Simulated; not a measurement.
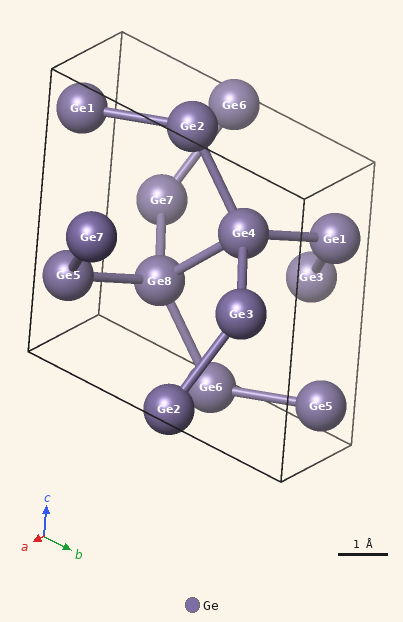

Fig. 1: The structure as given in the input (ball-and-stick view of the cell of the calculation, seen slightly off an axis; atoms are numbered from 1 in the order of the input). An atom can appear more than once, as a periodic image. Near neighbours in the periodic cell (some may lie outside the picture): Ge has 4 Ge at 2.45 to 2.49 Å.

## Two runs on Ge

System: Ge (8 atoms in the cell).
Method of run A: DFT PBEsol, scalar-relativistic, plane waves, PAW, no spin polarisation.

The structure derives from a Materials Project entry. Text and figures count atoms from 1; the logs count them from 0 in places.

Input, run A:
```yaml
crystal:
  lattice:
    - [-3.469663098, 3.469663098, 3.469663098]
    - [3.469663098, -3.469663098, 3.469663098]
    - [3.469663098, 3.469663098, -3.469663098]
  atoms:
    - { symbol: Ge, position: [0.5, 0.0, 0.7958385093] }
    - { symbol: Ge, position: [0.7958385093, 0.5, 0.0] }
    - { symbol: Ge, position: [0.0, 0.7958385093, 0.5] }
    - { symbol: Ge, position: [0.7041614907, 0.7041614907, 0.7041614907] }
    - { symbol: Ge, position: [0.5, 0.0, 0.2041614907] }
    - { symbol: Ge, position: [0.2041614907, 0.5, 0.0] }
    - { symbol: Ge, position: [0.0, 0.2041614907, 0.5] }
    - { symbol: Ge, position: [0.2958385093, 0.2958385093, 0.2958385093] }
basis:
  ecutwfc: 420
kpoints:
  mp_grid: { grid: [8, 8, 8] }
hamiltonian:
  xc: pbesol
scf:
  occupations: { method: gaussian, width: 0.15 }
output:
  forces: true
  stress: true
  eigenvalues: true
```

Command:
```bash
dft run input.yaml --threads 2 --pin off --max-ram 5120MiB --backend cpu --events-out ev --progress --plain --runs-dir out
```

Hardware: 2 threads of Arm Neoverse V2, 24 GiB of memory available, shared host.

Output, shortened to warnings, some set-up lines, iterations and results (run A):
```
Basis set: ecut = 420 eV, 3319 PW (Γ), exchange–correlation on 90×90×90 points (8 copies of the dense FFT grid, shifted against one another)
Symmetry: 24 space group operations
k-points: 35 of 512
Initial density: superposition of atomic densities (neutral atoms: chi_scale 0, normalization atom), corrected by the library's trained network
[...]
SCF iter   1: F=—  HF=-34027.067923 eV  |F-HF|=—  |Δ(HF+E_count)|=         —  Δρ=2.11e-3  dr2=6.10e-3  ethr=1.77e-3  ⟨swp⟩=5.4  Hψ=8261  notcnv=0
SCF iter   2: F=—  HF=-34027.062226 eV  |F-HF|=—  |Δ(HF+E_count)|=   5.70e-3  Δρ=1.49e-3  dr2=3.02e-3  ethr=5.45e-6  ⟨swp⟩=2.3  Hψ=4727  notcnv=0
SCF iter   3: F=—  HF=-34027.062566 eV  |F-HF|=—  |Δ(HF+E_count)|=   3.40e-4  Δρ=8.90e-4  dr2=5.02e-4  ethr=2.69e-6  ⟨swp⟩=2.0  Hψ=4200  notcnv=0
SCF iter   4: F=—  HF=-34027.061701 eV  |F-HF|=—  |Δ(HF+E_count)|=   8.66e-4  Δρ=3.01e-4  dr2=9.02e-5  ethr=4.48e-7  ⟨swp⟩=2.0  Hψ=4200  notcnv=0
SCF iter   5: F=—  HF=-34027.061730 eV  |F-HF|=—  |Δ(HF+E_count)|=   2.91e-5  Δρ=1.67e-4  dr2=2.03e-5  ethr=8.06e-8  ⟨swp⟩=2.0  Hψ=4197  notcnv=0
SCF iter   6: F=—  HF=-34027.061720 eV  |F-HF|=—  |Δ(HF+E_count)|=   9.94e-6  Δρ=2.39e-5  dr2=4.82e-7  ethr=1.81e-8  ⟨swp⟩=2.0  Hψ=3641  notcnv=0
SCF iter   7: F=-34027.061719 eV  HF=-34027.061719 eV  |F-HF|=4.24e-8  |Δ(HF+E_count)|=   2.86e-7  Δρ=5.50e-6  dr2=2.16e-8  ethr=8.93e-11  ⟨swp⟩=7.7  Hψ=9914  notcnv=0
SCF 1 converged in 7 iterations: F = -34027.061719 eV  dr2 = 2.16e-8
SCF converged after 7 iterations
Free energy (F): -34027.061719 eV
Harris-Foulkes:  -34027.061719 eV  (|F-HF|=4.24e-8)
Internal energy: -34027.047306 eV  (E = F + TS)
E sigma→0 (E₀):  -34027.054512 eV
Entropy (-TS):   -0.014414 eV (-1.802 meV/atom)
Fermi energy:    9.421870 eV
--- Per-component energies (eV) ---
  E_band       = -1097.108931
  E_kinetic    = 890.920140
  E_local      = -18705.986786  (includes V_loc(G=0)·N_el)
  E_nonlocal   = 3356.786921
  E_hartree    = 8188.543322
  E_xc         = -599.957929
  E_vxc        = -518.012756  (∫ρ·V_xc dr)
  E_paw        = -15828.412668  (= ΣΔE_a)
  E_vpaw       = -2497.928332  (= ΣTr[D̂ρ^β])
  E_aug_tail   = 0.002259  (compensation charges beyond the density's cutoff)
  E_ewald      = -11336.286054
  E_core_change = 7.343490  (= ΣΔE_core)
  E_smearing   = -0.014414  (= −TS)
  E_closure    = -0.000000  (closes the sum)
  Σ components = -34027.061719   (vs F -34027.061719, Δ=0.00e0)
--- Forces (eV/Å), atoms counted from 1 ---
  atom   1  Ge    -0.00176815    -0.00176815     0.00176815
  atom   2  Ge     0.00176815    -0.00176815    -0.00176815
  atom   3  Ge    -0.00176815     0.00176815    -0.00176815
  atom   4  Ge     0.00176815     0.00176815     0.00176815
  atom   5  Ge     0.00176815     0.00176815    -0.00176815
  atom   6  Ge    -0.00176815     0.00176815     0.00176815
  atom   7  Ge     0.00176815    -0.00176815     0.00176815
  atom   8  Ge    -0.00176815    -0.00176815    -0.00176815
  max |Σ_I F_I| component: 3.04e-17 eV/Å
--- Stress (GPa, compression-positive) ---
       -0.021432       0.000000      -0.000000
        0.000000      -0.021432       0.000000
        0.000000       0.000000      -0.021432
  P = ⅓ Tr σ = -0.0214 GPa (-0.214 kbar)
```

The input of run B differs as follows (lines with − go, lines with + come):
```diff
-basis:
-  ecutwfc: 420
-  mp_grid: { grid: [8, 8, 8] }
+  mp_grid: { grid: [8, 8, 8], shift: [0.5, 0.5, 0.5] }
+  initial_density: { chi_scale: 0.3 }
+accuracy: high
```

How does run B compare with run A?

The free energy of run B is 0.22 meV per atom lower, the joint effect of these numerical settings. The SCF takes 10 iterations against 7. The irreducible k-points go from 35 to 34. The two runs start from different initial densities, which also moves the count.

Output, shortened to warnings, some set-up lines, iterations and results (run B):
```
Basis set: ecut = 420 eV, 3319 PW (Γ), exchange–correlation on 96×96×96 points (8 copies of the dense FFT grid, shifted against one another)
Symmetry: 24 space group operations
k-points: 34 of 512
Initial density: superposition of atomic densities (chi_scale 0.3, normalization cell)
[...]
SCF iter   1: F=—  HF=-34027.297310 eV  |F-HF|=—  |Δ(HF+E_count)|=         —  Δρ=3.18e-2  dr2=1.34e0  ethr=3.10e-3  ⟨swp⟩=5.4  Hψ=8058  notcnv=0
SCF iter   2: F=—  HF=-34027.176193 eV  |F-HF|=—  |Δ(HF+E_count)|=   1.21e-1  Δρ=2.05e-2  dr2=6.02e-1  ethr=1.20e-3  ⟨swp⟩=1.0  Hψ=2686  notcnv=0
SCF iter   3: F=—  HF=-34027.071980 eV  |F-HF|=—  |Δ(HF+E_count)|=   1.04e-1  Δρ=3.28e-3  dr2=2.01e-2  ethr=5.38e-4  ⟨swp⟩=2.1  Hψ=2718  notcnv=0
SCF iter   4: F=—  HF=-34027.063562 eV  |F-HF|=—  |Δ(HF+E_count)|=   8.42e-3  Δρ=1.79e-3  dr2=6.91e-3  ethr=1.80e-5  ⟨swp⟩=2.0  Hψ=3822  notcnv=0  defer=4
SCF iter   5: F=—  HF=-34027.063390 eV  |F-HF|=—  |Δ(HF+E_count)|=   1.72e-4  Δρ=4.75e-4  dr2=4.63e-4  ethr=6.17e-6  ⟨swp⟩=2.0  Hψ=4063  notcnv=0  defer=4
SCF iter   6: F=—  HF=-34027.063409 eV  |F-HF|=—  |Δ(HF+E_count)|=   1.89e-5  Δρ=7.47e-5  dr2=1.09e-5  ethr=4.14e-7  ⟨swp⟩=3.0  Hψ=4306  notcnv=0  defer=4
SCF iter   7: F=—  HF=-34027.063453 eV  |F-HF|=—  |Δ(HF+E_count)|=   4.42e-5  Δρ=1.22e-5  dr2=2.15e-7  ethr=9.77e-9  ⟨swp⟩=2.0  Hψ=2785  notcnv=0  defer=84
SCF iter   8: F=-34027.063453 eV  HF=-34027.063453 eV  |F-HF|=1.46e-10  |Δ(HF+E_count)|=   8.51e-8  Δρ=3.00e-6  dr2=2.19e-8  ethr=8.93e-11  ⟨swp⟩=9.2  Hψ=9088  notcnv=0
SCF iter   9: F=—  HF=-34027.063453 eV  |F-HF|=—  |Δ(HF+E_count)|=   3.27e-9  Δρ=8.82e-7  dr2=1.45e-9  ethr=1.96e-11  ⟨swp⟩=2.0  Hψ=2686  notcnv=0
SCF iter  10: F=-34027.063453 eV  HF=-34027.063453 eV  |F-HF|=1.46e-11  |Δ(HF+E_count)|=  1.16e-10  Δρ=2.16e-7  dr2=6.31e-11  ethr=1.00e-12  ⟨swp⟩=4.0  Hψ=8132  notcnv=0
SCF 1 converged in 10 iterations: F = -34027.063453 eV  dr2 = 6.31e-11
SCF converged after 10 iterations
Free energy (F): -34027.063453 eV
Harris-Foulkes:  -34027.063453 eV  (|F-HF|=1.46e-11)
Internal energy: -34027.047539 eV  (E = F + TS)
E sigma→0 (E₀):  -34027.055496 eV
Entropy (-TS):   -0.015914 eV (-1.989 meV/atom)
Fermi energy:    9.434917 eV
--- Per-component energies (eV) ---
  E_band       = -1097.103983
  E_kinetic    = 890.918959
  E_local      = -18706.066857  (includes V_loc(G=0)·N_el)
  E_nonlocal   = 3356.832403
  E_hartree    = 8188.623113
  E_xc         = -599.946573
  E_vxc        = -518.000763  (∫ρ·V_xc dr)
  E_paw        = -15828.468278  (= ΣΔE_a)
  E_vpaw       = -2498.036831  (= ΣTr[D̂ρ^β])
  E_aug_tail   = 0.002259  (compensation charges beyond the density's cutoff)
  E_ewald      = -11336.286054
  E_core_change = 7.343490  (= ΣΔE_core)
  E_smearing   = -0.015914  (= −TS)
  E_closure    = -0.000000  (closes the sum)
  Σ components = -34027.063453   (vs F -34027.063453, Δ=0.00e0)
--- Forces (eV/Å), atoms counted from 1 ---
  atom   1  Ge     0.00088847     0.00088847    -0.00088847
  atom   2  Ge    -0.00088847     0.00088847     0.00088847
  atom   3  Ge     0.00088847    -0.00088847     0.00088847
  atom   4  Ge    -0.00088847    -0.00088847    -0.00088847
  atom   5  Ge    -0.00088847    -0.00088847     0.00088847
  atom   6  Ge     0.00088847    -0.00088847    -0.00088847
  atom   7  Ge    -0.00088847     0.00088847    -0.00088847
  atom   8  Ge     0.00088847     0.00088847     0.00088847
  max |Σ_I F_I| component: 2.42e-17 eV/Å
--- Stress (GPa, compression-positive) ---
       -0.038207       0.000000       0.000000
        0.000000      -0.038207       0.000000
        0.000000       0.000000      -0.038207
  P = ⅓ Tr σ = -0.0382 GPa (-0.382 kbar)
```

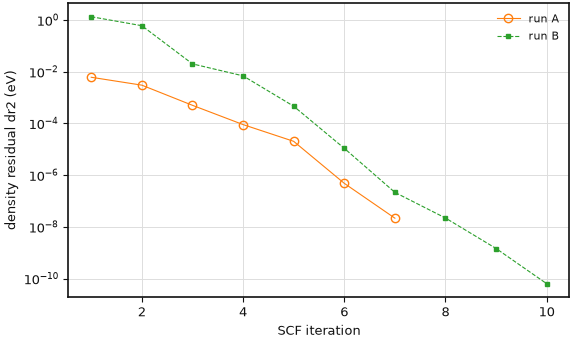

Fig. 2: Convergence of the two runs: density residual dr2 against the SCF iteration. Run A takes 7 iterations in all, and run B takes 10.

The two runs side by side:

```tsv
quantity	run A	run B
outcome	converged	converged
free energy per atom (eV)	−4253.3827	−4253.3829
energy per atom, smearing taken to zero (eV)	−4253.3818	−4253.3819
gap on the mesh (eV)	0.00	0.00
pressure (GPa)	−0.02	−0.04
largest force (eV/Å)	0.003	0.002
SCF iterations	7	10
irreducible k-points	35	34
plane waves at Γ	3319	3319
wall time (shared host)	11 s	13 s
```
